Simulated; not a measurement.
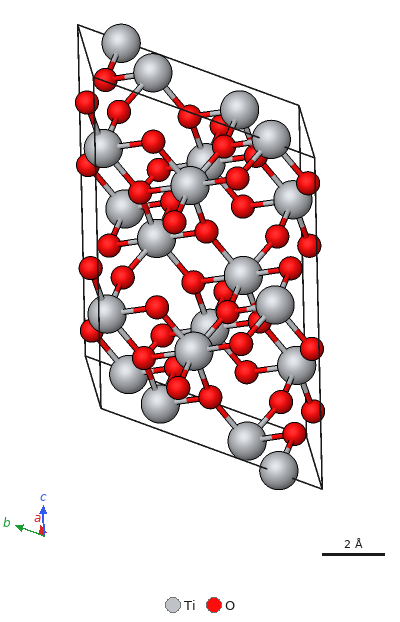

The structure (ball-and-stick view of the cell of the calculation, seen at an oblique angle). An atom can appear more than once, as a periodic image.

# TiO$_{2}$: single-point calculation (part 1 of 2)

- system: TiO$_{2}$ (48 atoms in the cell)
- method: DFT PBE, scalar-relativistic, plane waves, PAW, no spin polarisation

The structure derives from a Materials Project entry.

## Input
```yaml
crystal:
  lattice:
    - [2.633531, -5.41331, -4.796637]
    - [2.633531, 5.41331, -4.796637]
    - [10.824136, 0.0, 0.0]
  atoms:
    - { symbol: Ti, position: [0.692055, 0.057945, 0.25] }
    - { symbol: Ti, position: [0.192055, 0.557945, 0.25] }
    - { symbol: Ti, position: [0.442055, 0.307945, 0.5] }
    - { symbol: Ti, position: [0.942055, 0.807945, 0.5] }
    - { symbol: Ti, position: [0.192055, 0.557945, 0.75] }
    - { symbol: Ti, position: [0.692055, 0.057945, 0.75] }
    - { symbol: Ti, position: [0.942055, 0.807945, 0.0] }
    - { symbol: Ti, position: [0.442055, 0.307945, 0.0] }
    - { symbol: Ti, position: [0.807945, 0.442055, 0.25] }
    - { symbol: Ti, position: [0.307945, 0.942055, 0.25] }
    - { symbol: Ti, position: [0.557945, 0.692055, 0.5] }
    - { symbol: Ti, position: [0.057945, 0.192055, 0.5] }
    - { symbol: Ti, position: [0.307945, 0.942055, 0.75] }
    - { symbol: Ti, position: [0.807945, 0.442055, 0.75] }
    - { symbol: Ti, position: [0.057945, 0.192055, 0.0] }
    - { symbol: Ti, position: [0.557945, 0.692055, 0.0] }
    - { symbol: O, position: [0.727042, 0.605809, 0.104994] }
    - { symbol: O, position: [0.227042, 0.105809, 0.104994] }
    - { symbol: O, position: [0.477042, 0.855809, 0.354994] }
    - { symbol: O, position: [0.977042, 0.355809, 0.354994] }
    - { symbol: O, position: [0.227042, 0.105809, 0.604994] }
    - { symbol: O, position: [0.727042, 0.605809, 0.604994] }
    - { symbol: O, position: [0.977042, 0.355809, 0.854994] }
    - { symbol: O, position: [0.477042, 0.855809, 0.854994] }
    - { symbol: O, position: [0.772958, 0.894191, 0.395006] }
    - { symbol: O, position: [0.272958, 0.394191, 0.395006] }
    - { symbol: O, position: [0.522958, 0.144191, 0.645006] }
    - { symbol: O, position: [0.022958, 0.644191, 0.645006] }
    - { symbol: O, position: [0.272958, 0.394191, 0.895006] }
    - { symbol: O, position: [0.772958, 0.894191, 0.895006] }
    - { symbol: O, position: [0.022958, 0.644191, 0.145006] }
    - { symbol: O, position: [0.522958, 0.144191, 0.145006] }
    - { symbol: O, position: [0.644191, 0.522958, 0.395006] }
    - { symbol: O, position: [0.144191, 0.022958, 0.395006] }
    - { symbol: O, position: [0.394191, 0.772958, 0.645006] }
    - { symbol: O, position: [0.894191, 0.272958, 0.645006] }
    - { symbol: O, position: [0.144191, 0.022958, 0.895006] }
    - { symbol: O, position: [0.644191, 0.522958, 0.895006] }
    - { symbol: O, position: [0.894191, 0.272958, 0.145006] }
    - { symbol: O, position: [0.394191, 0.772958, 0.145006] }
    - { symbol: O, position: [0.855809, 0.977042, 0.104994] }
    - { symbol: O, position: [0.355809, 0.477042, 0.104994] }
    - { symbol: O, position: [0.605809, 0.227042, 0.354994] }
    - { symbol: O, position: [0.105809, 0.727042, 0.354994] }
    - { symbol: O, position: [0.355809, 0.477042, 0.604994] }
    - { symbol: O, position: [0.855809, 0.977042, 0.604994] }
    - { symbol: O, position: [0.105809, 0.727042, 0.854994] }
    - { symbol: O, position: [0.605809, 0.227042, 0.854994] }
basis:
  ecutwfc: 420
  fft_grid_basis: typed
kpoints:
  mp_grid: { grid: [2, 2, 1] }
hamiltonian:
  xc: pbe
  pseudopotentials: { kind: paw }
scf:
  occupations: { method: gaussian, width: 0.05 }
output:
  forces: true
  stress: false
  eigenvalues: true
  bader: false
  write_density: true
  volumetric_format: npy
```

Hardware: 4 threads of Arm Neoverse V1, 24 GiB of memory available, shared host.

Command:
```bash
dft run input.yaml --threads 4 --pin off --max-ram 10240MiB --backend cpu --events-out ev --progress --plain --runs-dir out
```

## Log
```
Engine: dft, aarch64-unknown-linux-gnu
Pseudopotentials: kind: paw
Pseudopotential: Ti, paw, valence charge 12, recommended cutoff 420 eV (normal), Ti.paw
Pseudopotential: O, paw, valence charge 6, recommended cutoff 420 eV (normal), O.paw
Functional definition: PBE
  parameter kappa = 0.804
  parameter beta = 0.06672455060314922
  exchange = pbe_x(kappa = kappa, mu = beta*pi^2/3)
  correlation = pbe_c(beta = beta)
Crystal: 48 atoms, lattice volume = 562.112 Å³
Basis set: ecut = 420 eV, 10985 PW (Γ), exchange–correlation on 108×108×150 points (8 copies of the dense FFT grid, shifted against one another)
Bands: 240, of which v1, the nominal top of the filled ones, is band 192 counted from 1 (191 counted from 0)
Symmetry: 32 space group operations
Space group: C2/c (ITA 15), of the structure as read, at distance tolerance 8.3e-5 Å
k-points: 3 of 4
Non-local potential: Ti, projectors of the file, l = 0: 3, l = 1: 2, l = 2: 3, l = 3: 1
Non-local potential: O, projectors of the file, l = 0: 2, l = 1: 2, l = 2: 1
PAW form: soft (Blöchl's): semilocal exchange-correlation on the pseudo side does not see the compensation charge
PAW one-centre angular grid: Ti, 590 points (default); XC on 64 Gauss nodes
PAW one-centre angular grid: O, 110 points (default); XC on 64 Gauss nodes
Initial density: superposition of atomic densities (neutral atoms: chi_scale 0, normalization atom), corrected by the library's trained network
Initial wavefunctions: pseudopotential atomic-orbital guess
Functional: x = pbe(κ = 0.804, μ = 0.2195149727645171), c = pbe(β = 0.06672455060314922)
SCF iter   1: F=—  HF=-58219.805005 eV  |F-HF|=—  |Δ(HF+E_count)|=         —  Δρ=3.14e-3  dr2=1.99e-2  ethr=1.77e-3  ⟨swp⟩=4.7  Hψ=2700  notcnv=0  defer=1
preconditioner: auto → Resta (q_TF=auto, 2.560 Å⁻¹)  ε∞=8.0  [insulator: Δε(μ)=2.079 eV  Ē_g=9.442 eV  σ=0.050 eV  W_gap=1.00  n_scr=158 (ndim 8)  ℏωp=25.1 eV  f_vac=0.105  D(μ)=0.00/eV (n_scr^D=0)  ε∞_Penn≈8.0]
SCF iter   2: F=—  HF=-58219.814562 eV  |F-HF|=—  |Δ(HF+E_count)|=   9.56e-3  Δρ=1.73e-3  dr2=6.01e-3  ethr=5.19e-6  ⟨swp⟩=2.3  Hψ=1229  notcnv=0  defer=4
SCF iter   3: F=—  HF=-58219.818459 eV  |F-HF|=—  |Δ(HF+E_count)|=   3.90e-3  Δρ=8.97e-4  dr2=2.34e-3  ethr=1.56e-6  ⟨swp⟩=2.0  Hψ=951  notcnv=0
automatic band count: iteration 3 solves 222 bands in place of 240: the levels show a gap, and the empty bands left out lie too high to hold charge; the band table lists the bands solved (type scf.n_extra_bands for more)
SCF iter   4: F=—  HF=-58219.819850 eV  |F-HF|=—  |Δ(HF+E_count)|=   1.39e-3  Δρ=1.45e-4  dr2=8.56e-5  ethr=6.08e-7  ⟨swp⟩=2.0  Hψ=872  notcnv=0
SCF iter   5: F=—  HF=-58219.820647 eV  |F-HF|=—  |Δ(HF+E_count)|=   7.97e-4  Δρ=5.77e-5  dr2=1.38e-5  ethr=2.23e-8  ⟨swp⟩=2.0  Hψ=976  notcnv=0
SCF iter   6: F=—  HF=-58219.820654 eV  |F-HF|=—  |Δ(HF+E_count)|=   7.39e-6  Δρ=1.44e-5  dr2=7.47e-7  ethr=3.59e-9  ⟨swp⟩=2.0  Hψ=944  notcnv=0
SCF iter   7: F=-58219.820656 eV  HF=-58219.820656 eV  |F-HF|=6.97e-8  |Δ(HF+E_count)|=   1.88e-6  Δρ=3.39e-6  dr2=4.76e-8  ethr=2.60e-11  ⟨swp⟩=8.0  Hψ=2639  notcnv=0
SCF 1 converged in 7 iterations: F = -58219.820656 eV  dr2 = 4.76e-8
  greatest PAW one-centre occupation: 0.999 electrons in one spin orbital (limit 2), on the Ti atom at site 15 (counted from 0), in its partial waves of l = 0
SCF converged after 7 iterations
Free energy (F): -58219.820656 eV
Harris-Foulkes:  -58219.820656 eV  (|F-HF|=6.97e-8)
Internal energy: -58219.820656 eV  (E = F + TS)
E sigma→0 (E₀):  -58219.820656 eV
Fermi energy:    7.950929 eV
--- Per-component energies (eV) ---
  E_band       = -3793.888706
  E_kinetic    = 9948.755259
  E_local      = -28893.420737  (includes V_loc(G=0)·N_el)
  E_nonlocal   = 1570.253708
  E_hartree    = 11181.741188
  E_xc         = -3934.502048
  E_vxc        = -4981.832955  (∫ρ·V_xc dr)
  E_paw        = -21772.139995  (= ΣΔE_a)
  E_vpaw       = -3801.216266  (= ΣTr[D̂ρ^β])
  E_aug_tail   = 0.081272  (compensation charges beyond the density's cutoff)
  E_ewald      = -26320.589303
  E_smearing   = -0.000000  (= −TS)
  E_closure    = 0.000000  (closes the sum)
  Σ components = -58219.820656   (vs F -58219.820656, Δ=0.00e0)
--- Forces (eV/Å), atoms counted from 1 ---
  atom   1  Ti    -0.00000000     0.04064519    -0.00000000
  atom   2  Ti     0.00000000     0.04064519    -0.00000000
  atom   3  Ti    -0.00000000     0.04064519    -0.00000000
  atom   4  Ti    -0.00000000     0.04064519     0.00000000
  atom   5  Ti     0.00000000     0.04064519     0.00000000
  atom   6  Ti     0.00000000     0.04064519     0.00000000
  atom   7  Ti    -0.00000000     0.04064519    -0.00000000
  atom   8  Ti     0.00000000     0.04064519    -0.00000000
  atom   9  Ti     0.00000000    -0.04064519     0.00000000
  atom  10  Ti    -0.00000000    -0.04064519    -0.00000000
  atom  11  Ti    -0.00000000    -0.04064519     0.00000000
  atom  12  Ti     0.00000000    -0.04064519    -0.00000000
  atom  13  Ti    -0.00000000    -0.04064519    -0.00000000
  atom  14  Ti    -0.00000000    -0.04064519     0.00000000
  atom  15  Ti     0.00000000    -0.04064519    -0.00000000
  atom  16  Ti     0.00000000    -0.04064519     0.00000000
  atom  17  O      0.00856996    -0.04067843    -0.13037596
  atom  18  O      0.00856996    -0.04067843    -0.13037596
  atom  19  O      0.00856996    -0.04067843    -0.13037596
  atom  20  O      0.00856996    -0.04067843    -0.13037596
  atom  21  O      0.00856996    -0.04067843    -0.13037596
  atom  22  O      0.00856996    -0.04067843    -0.13037596
  atom  23  O      0.00856996    -0.04067843    -0.13037596
  atom  24  O      0.00856996    -0.04067843    -0.13037596
  atom  25  O     -0.00856996     0.04067843     0.13037596
  atom  26  O     -0.00856996     0.04067843     0.13037596
  atom  27  O     -0.00856996     0.04067843     0.13037596
  atom  28  O     -0.00856996     0.04067843     0.13037596
  atom  29  O     -0.00856996     0.04067843     0.13037596
  atom  30  O     -0.00856996     0.04067843     0.13037596
  atom  31  O     -0.00856996     0.04067843     0.13037596
  atom  32  O     -0.00856996     0.04067843     0.13037596
  atom  33  O     -0.00856996    -0.04067843     0.13037596
  atom  34  O     -0.00856996    -0.04067843     0.13037596
  atom  35  O     -0.00856996    -0.04067843     0.13037596
  atom  36  O     -0.00856996    -0.04067843     0.13037596
  atom  37  O     -0.00856996    -0.04067843     0.13037596
  atom  38  O     -0.00856996    -0.04067843     0.13037596
  atom  39  O     -0.00856996    -0.04067843     0.13037596
  atom  40  O     -0.00856996    -0.04067843     0.13037596
  atom  41  O      0.00856996     0.04067843    -0.13037596
  atom  42  O      0.00856996     0.04067843    -0.13037596
  atom  43  O      0.00856996     0.04067843    -0.13037596
  atom  44  O      0.00856996     0.04067843    -0.13037596
  atom  45  O      0.00856996     0.04067843    -0.13037596
  atom  46  O      0.00856996     0.04067843    -0.13037596
  atom  47  O      0.00856996     0.04067843    -0.13037596
  atom  48  O      0.00856996     0.04067843    -0.13037596
  max |Σ_I F_I| component: 5.27e-16 eV/Å
--- Band table (eV) ---
```

Time and hardware: the run behind this (48 atoms in its input) took 7.6 s of wall time on 4 threads of Arm Neoverse V1. The machine was shared, so the time is rough. The program was a development build.
